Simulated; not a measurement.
**Single-point calculation of C$_{8}$H**

System: C$_{8}$H (slab, 9 atoms in the cell).
Method: DFT, PBE, dispersion d4, plane waves, PAW, no spin polarisation.

The structure derives from a Materials Project entry.

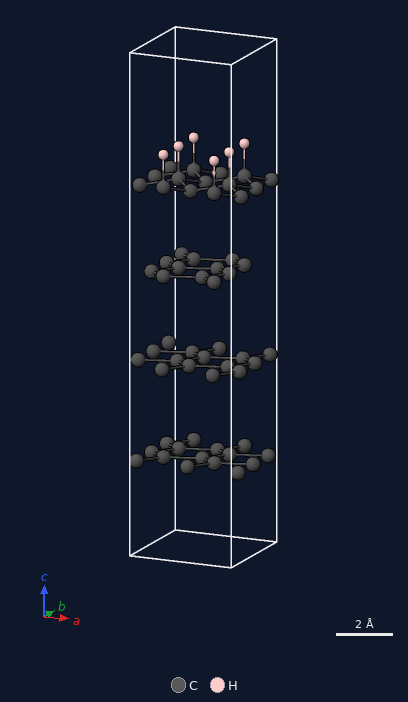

**Figure 1.** The structure (ball-and-stick view of the 2 × 3 repeat of the cell, with the vacuum cut short, seen slightly off an axis). An atom can appear more than once, as a periodic image. Near neighbours in the periodic cell (some may lie outside the picture): C has 3 C at 1.42 to 1.45 Å; C has 3 C at 1.45 Å and 1 H at 1.17 Å; H has 1 C at 1.17 Å.

Input file:
```yaml
crystal:
  lattice:
    - [2.4655379958, 0.0, 0.0]
    - [-1.2327689979, 2.1341461202, 0.0]
    - [0.0, 0.0, 29.1985170553]
  atoms:
    - { symbol: C, position: [0.0833101794, 0.1666203587, 0.2911106747] }
    - { symbol: C, position: [0.4166898206, 0.8333796413, 0.2911106747] }
    - { symbol: C, position: [0.5833101794, 0.1666203587, 0.4075389574] }
    - { symbol: C, position: [0.9166898206, 0.8333796413, 0.4075389574] }
    - { symbol: C, position: [0.2678890142, 0.5357780284, 0.522452344] }
    - { symbol: C, position: [0.6012128803, 1.2024257606, 0.5223533664] }
    - { symbol: C, position: [0.6014589121, 0.2029178241, 0.6321461171] }
    - { symbol: C, position: [0.9348860747, 0.8697721494, 0.6230015058] }
    - { symbol: H, position: [0.601494237, 0.202988474, 0.6723643867] }
basis:
  ecutwfc: 420
kpoints:
  mp_grid: { grid: [12, 12, 1] }
hamiltonian:
  xc: pbe
  dispersion: d4
scf:
  occupations: { method: gaussian, width: 0.1 }
output:
  forces: true
  eigenvalues: true
efield:
  axis: 3
  dipole_correction: true
  ramp_width: 0.04
```

Run on 2 threads of Intel Xeon @ 2.50GHz (Skylake/Cascade Lake), 189 GiB of memory available, shared host.

Launched with:
```bash
dft run input.yaml --threads 2 --pin off --max-ram 5120MiB --backend cpu --events-out ev --progress --plain --runs-dir out
```

The program's output:
```
Engine: dft, x86_64-unknown-linux-gnu
Pseudopotentials: kind: paw
Pseudopotential: C, paw, valence charge 4, recommended cutoff 420 eV (normal), C.paw
Pseudopotential: H, paw, valence charge 1, recommended cutoff 420 eV (normal), H.paw
Functional definition: PBE
  parameter kappa = 0.804
  parameter beta = 0.06672455060314922
  exchange = pbe_x(kappa = kappa, mu = beta*pi^2/3)
  correlation = pbe_c(beta = beta)
Crystal: 9 atoms, lattice volume = 153.637 Å³
Basis set: ecut = 420 eV, 2887 PW (Γ), exchange–correlation on 36×36×400 points (8 copies of the dense FFT grid, shifted against one another)
Bands: 26, of which v1, the nominal top of the filled ones, is band 17 counted from 1 (16 counted from 0)
Symmetry: 2 space group operations
Space group: Cm (ITA 8), of the structure as read, at distance tolerance 5.4e-5 Å
k-points: 43 of 144 (time reversal used)
Non-local potential: C, projectors of the file, l = 0: 2, l = 1: 2, l = 2: 1
Non-local potential: H, projectors of the file, l = 0: 2, l = 1: 1
PAW form: soft (Blöchl's): semilocal exchange-correlation on the pseudo side does not see the compensation charge
PAW one-centre angular grid: C, 110 points (default); XC on 64 Gauss nodes
PAW one-centre angular grid: H, 110 points (default); XC on 64 Gauss nodes
Initial density: superposition of atomic densities (neutral atoms: chi_scale 0, normalization atom), corrected by the library's trained network
Initial wavefunctions: pseudopotential atomic-orbital guess
Functional: x = pbe(κ = 0.804, μ = 0.2195149727645171), c = pbe(β = 0.06672455060314922)
SCF iter   1: F=—  HF=-2022.763841 eV  |F-HF|=—  |Δ(HF+E_count)|=         —  Δρ=7.40e-3  dr2=2.49e-1  ethr=1.77e-3  p=0.006 e·Å  D=6.92e-3 V/Å  ΔV_dip=-0.20 eV  dr2_dipole=4.30e-3  V_vac-E_F(+/−)=4.53/4.73 eV  ⟨swp⟩=7.7  Hψ=6480  notcnv=0  defer=17
efield: sawtooth ramp at fractional position 0.9617 (placed from the atoms, in the widest stretch of the axis that holds none; the zero of the levels goes with the place), width 0.0400; the density the first Hamiltonian is built on has a dipole p = 0.006 e·Å; the dipole correction subtracts the counter field D = 6.92e-3 V/Å, which shifts the + side's vacuum level by -0.20 eV against the − side's; the planar-averaged density in the ramp window peaks in size at 2.1e-5 e/Å³
preconditioner: auto → LDOS  [metal: Δε(μ)=0.014 eV  Ē_g=15.388 eV  σ=0.100 eV  W_gap=0.08  n_scr=18 (ndim 8)  ℏωp=17.2 eV  f_vac=0.516  D(μ)=1.34/eV (n_scr^D=10)  β→1.0]
SCF iter   2: F=—  HF=-2022.741340 eV  |F-HF|=—  |Δ(HF+E_count)|=   2.25e-2  Δρ=3.66e-3  dr2=4.36e-2  ethr=7.54e-4  p=-0.008 e·Å  D=-9.08e-3 V/Å  ΔV_dip=0.27 eV  dr2_dipole=1.82e-2  V_vac-E_F(+/−)=4.38/4.11 eV  ⟨swp⟩=2.4  Hψ=2112  notcnv=0  defer=152
SCF iter   3: F=—  HF=-2022.737640 eV  |F-HF|=—  |Δ(HF+E_count)|=   3.70e-3  Δρ=2.02e-3  dr2=2.46e-2  ethr=1.32e-4  p=0.004 e·Å  D=4.84e-3 V/Å  ΔV_dip=-0.14 eV  dr2_dipole=2.26e-5  V_vac-E_F(+/−)=4.23/4.38 eV  ⟨swp⟩=2.2  Hψ=1642  notcnv=0  defer=152
SCF iter   4: F=—  HF=-2022.738672 eV  |F-HF|=—  |Δ(HF+E_count)|=   1.03e-3  Δρ=2.06e-3  dr2=2.11e-2  ethr=7.46e-5  p=0.003 e·Å  D=3.99e-3 V/Å  ΔV_dip=-0.12 eV  dr2_dipole=4.82e-4  V_vac-E_F(+/−)=4.09/4.21 eV  ⟨swp⟩=2.0  Hψ=1618  notcnv=0  defer=152
SCF iter   5: F=—  HF=-2022.734391 eV  |F-HF|=—  |Δ(HF+E_count)|=   4.28e-3  Δρ=5.72e-4  dr2=2.69e-3  ethr=6.39e-5  p=0.006 e·Å  D=7.55e-3 V/Å  ΔV_dip=-0.22 eV  dr2_dipole=1.61e-3  V_vac-E_F(+/−)=4.02/4.24 eV  ⟨swp⟩=1.4  Hψ=1529  notcnv=0  defer=142
SCF iter   6: F=—  HF=-2022.734149 eV  |F-HF|=—  |Δ(HF+E_count)|=   2.42e-4  Δρ=2.44e-4  dr2=7.18e-4  ethr=8.16e-6  p=0.008 e·Å  D=9.48e-3 V/Å  ΔV_dip=-0.28 eV  dr2_dipole=4.63e-4  V_vac-E_F(+/−)=3.99/4.27 eV  ⟨swp⟩=2.3  Hψ=1218  notcnv=0  defer=142
SCF iter   7: F=—  HF=-2022.734156 eV  |F-HF|=—  |Δ(HF+E_count)|=   6.40e-6  Δρ=2.44e-4  dr2=1.10e-4  ethr=2.18e-6  p=0.009 e·Å  D=1.05e-2 V/Å  ΔV_dip=-0.31 eV  dr2_dipole=1.67e-5  V_vac-E_F(+/−)=3.97/4.28 eV  ⟨swp⟩=2.5  Hψ=1562  notcnv=0  defer=142
SCF iter   8: F=—  HF=-2022.734133 eV  |F-HF|=—  |Δ(HF+E_count)|=   2.27e-5  Δρ=4.81e-5  dr2=3.92e-6  ethr=3.32e-7  p=0.009 e·Å  D=1.09e-2 V/Å  ΔV_dip=-0.32 eV  dr2_dipole=5.57e-8  V_vac-E_F(+/−)=3.97/4.28 eV  ⟨swp⟩=2.1  Hψ=1434  notcnv=0  defer=142
SCF iter   9: F=—  HF=-2022.734067 eV  |F-HF|=—  |Δ(HF+E_count)|=   6.61e-5  Δρ=1.63e-5  dr2=6.85e-7  ethr=1.19e-8  p=0.009 e·Å  D=1.09e-2 V/Å  ΔV_dip=-0.32 eV  dr2_dipole=1.57e-7  V_vac-E_F(+/−)=3.97/4.29 eV  ⟨swp⟩=2.0  Hψ=1672  notcnv=0  defer=142
SCF iter  10: F=—  HF=-2022.734067 eV  |F-HF|=—  |Δ(HF+E_count)|=   1.36e-7  Δρ=7.99e-6  dr2=1.98e-7  ethr=2.07e-9  p=0.009 e·Å  D=1.09e-2 V/Å  ΔV_dip=-0.32 eV  dr2_dipole=7.72e-8  V_vac-E_F(+/−)=3.97/4.28 eV  ⟨swp⟩=2.3  Hψ=1517  notcnv=0  defer=142
SCF iter  11: F=-2022.734067 eV  HF=-2022.734067 eV  |F-HF|=2.54e-8  |Δ(HF+E_count)|=   7.41e-8  Δρ=2.54e-6  dr2=1.45e-8  ethr=3.03e-10  p=0.009 e·Å  D=1.09e-2 V/Å  ΔV_dip=-0.32 eV  dr2_dipole=2.88e-9  V_vac-E_F(+/−)=3.97/4.28 eV  ⟨swp⟩=15.7  Hψ=6145  notcnv=0
SCF 1 converged in 11 iterations: F = -2022.734067 eV  dr2 = 1.45e-8
  greatest PAW one-centre occupation: 0.673 electrons in one spin orbital (limit 2), on the C atom at site 5 (counted from 0), in its partial waves of l = 0
```

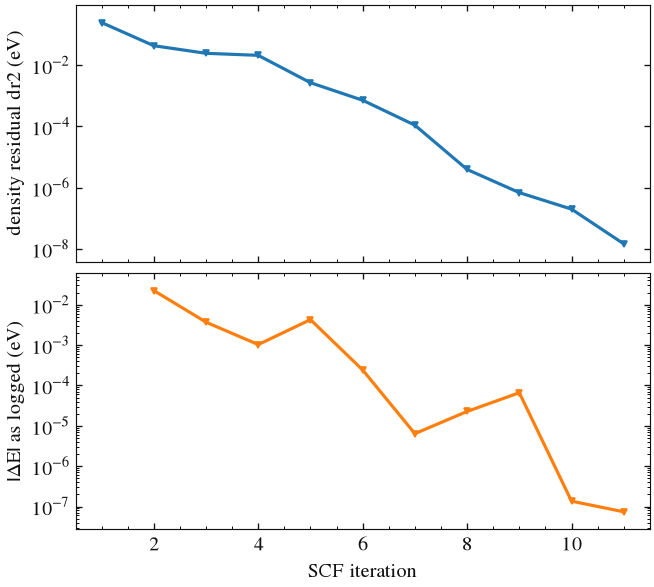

**Figure 2.** Convergence of the self-consistent field: density residual dr2 and size of the energy change against the SCF iteration. The residual falls at every step.

```
SCF converged after 11 iterations
Free energy (F): -2022.734067 eV
Harris-Foulkes:  -2022.734067 eV  (|F-HF|=2.54e-8)
Internal energy: -2022.729864 eV  (E = F + TS)
E sigma→0 (E₀):  -2022.731965 eV
Entropy (-TS):   -0.004203 eV (-0.467 meV/atom)
Fermi energy:    1.171091 eV
Dipole field:    D = 0.010810 V/Å  (p = 0.009179 e·Å, saw-weighted, corrected)
Work function:   Φ+ = 3.9679 eV   Φ− = 4.2835 eV
Levels:          The Fermi level and band energies are counted from a zero that moves with the ramp; work functions are not
--- Per-component energies (eV) ---
  E_band       = -261.868388
  E_kinetic    = 744.297226
  E_local      = -28872.691222  (includes V_loc(G=0)·N_el)
  E_nonlocal   = 220.108951
  E_hartree    = 14094.753850
  E_xc         = -393.711016
  E_vxc        = -488.095095  (∫ρ·V_xc dr)
  E_paw        = -795.322837  (= ΣΔE_a)
  E_vpaw       = -55.134523  (= ΣTr[D̂ρ^β])
  E_aug_tail   = -0.001130  (compensation charges beyond the density's cutoff)
  E_efield     = 0.000050  (sawtooth field / dipole correction)
  E_vefield    = 0.137709  (∫n·V_field dr)
  E_ewald      = 12981.168225
  E_disp       = -1.331961  (pairwise vdW)
  E_smearing   = -0.004203  (= −TS)
  E_closure    = 0.000000  (closes the sum)
  Σ components = -2022.734067   (vs F -2022.734067, Δ=0.00e0)
--- Forces (eV/Å), atoms counted from 1 ---
  atom   1  C      0.00000000    -0.00496048     0.01137117
  atom   2  C      0.00000000     0.00231726     0.00708836
  atom   3  C      0.00000000     0.00908861     0.01403411
  atom   4  C      0.00000000    -0.00622418    -0.01837809
  atom   5  C      0.00000000    -0.00885899     0.00401138
  atom   6  C      0.00000000     0.00886386    -0.00158859
  atom   7  C      0.00000000     0.01336874    -0.01106006
  atom   8  C      0.00000000    -0.01310428    -0.00278395
  atom   9  H      0.00000000    -0.00049078    -0.00265419
  max |Σ_I F_I| component: 4.01e-5 eV/Å
--- Band table (eV; the first three rows and the last of 43) ---
  k-point 0: bands = ["-19.0818", "-18.4047", "-18.3007", "-18.1873", "-9.2781", "-7.0165", "-6.3712", "-5.6820", "-1.8526", "-1.8440", "-1.8099", "-1.8040", "-1.7766", "-1.7749", "-1.7071", "-1.6936", "0.3782", "4.4975", "4.7554", "5.5081", "6.0256", "6.7759", "7.0819", "8.4542", "8.8631", "8.9638"]
  k-point 1: bands = ["-18.9134", "-18.2397", "-18.1366", "-18.0242", "-9.1046", "-6.8177", "-6.1773", "-5.4922", "-2.4967", "-2.4588", "-2.4467", "-2.4114", "-2.1926", "-2.1504", "-2.1183", "-2.0496", "0.5695", "4.6790", "4.9771", "5.7157", "6.2313", "6.9556", "7.2740", "8.5366", "9.0291", "9.1063"]
  k-point 2: bands = ["-18.4102", "-17.7463", "-17.6461", "-17.5365", "-8.5983", "-6.2267", "-5.6024", "-4.9320", "-4.2105", "-4.1397", "-4.0975", "-4.0524", "-2.9888", "-2.9475", "-2.9176", "-2.8485", "1.0326", "5.1415", "5.6409", "6.3118", "6.8438", "7.4278", "7.8562", "8.7093", "9.3055", "9.4545"]
  k-point 42: bands = ["-14.7099", "-14.0982", "-14.0202", "-13.9313", "-9.8322", "-9.3638", "-9.2938", "-9.2644", "-7.8363", "-7.7864", "-7.7273", "-7.6925", "-5.2253", "-2.0007", "-1.5425", "-1.0371", "1.2405", "3.7253", "4.0224", "4.3234", "7.3303", "10.3349", "10.5998", "11.0621", "11.4030", "11.8141"]
```

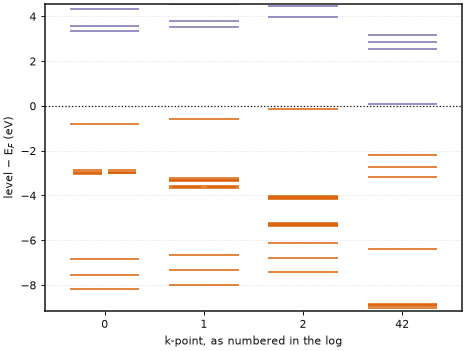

**Figure 3.** Kohn–Sham levels near the Fermi level (dotted) at the few k-points that the log prints; levels within 0.02 eV of each other stand side by side. The system is metallic on the full mesh.

Results in brief:

```csv
quantity,value
outcome,converged
electrons treated,33
free energy,−2022.7341 eV
Fermi energy,1.171 eV
gap on the k-point mesh,none (metallic)
largest force (length of the vector),0.019 eV/Å
wall time,14 s (CPU time 28 s)
peak memory,0.45 GiB
```

Notes:

Settings noted for this run: hamiltonian.dispersion set to d4 (from d3bj).
